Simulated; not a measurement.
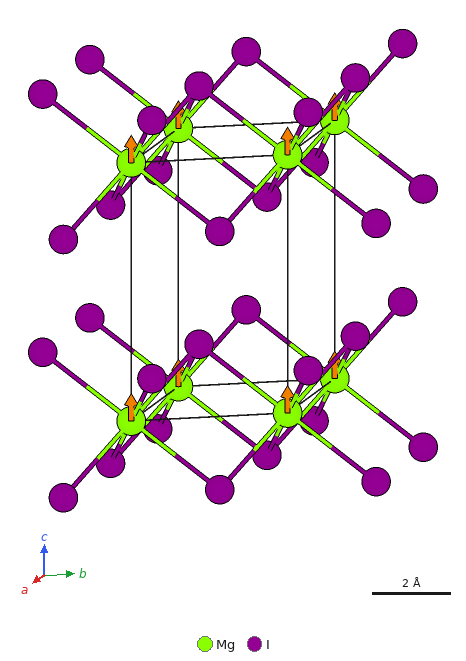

A symmetric starting cell of MgI2. The orange arrows show how the atoms are displaced, magnified 5 times. A ball-and-stick model of the cell of the calculation, seen slightly off an axis.

The calculation used an electronic-structure code, DFT PBEsol, scalar-relativistic, plane waves, PAW. Settings: plane-wave cutoff 420 eV; k-point mesh 6 × 6 × 4; occupations gaussian; smearing width 0.02 eV; no spin polarisation.

Q: What was done to the structure, and with what result?

A: A single atom, Mg, is moved by 0.15 Å along +c. No relaxation follows. The starting cell wasn't computed here and needn't be at equilibrium, so the pressure needn't be due to the change alone. Among the bonded contacts that change: I–Mg 2.918 → 2.836 to 3.006 Å. The space group (tolerance 0.01 Å) goes from P-3m1 (No. 164) to P3m1 (No. 156). The pressure is 0.0 GPa (not all of it need come from the change, since the unchanged cell can be under pressure at this level too). The largest force is 0.83 eV/Å, on the Mg atom, along −c. The forces mostly point back along the displacements (cosine −0.82).

The PBEsol single point behind this (3 atoms in its input) took 4.5 s (wall time) on one thread (processor not recorded). The program was a development build.
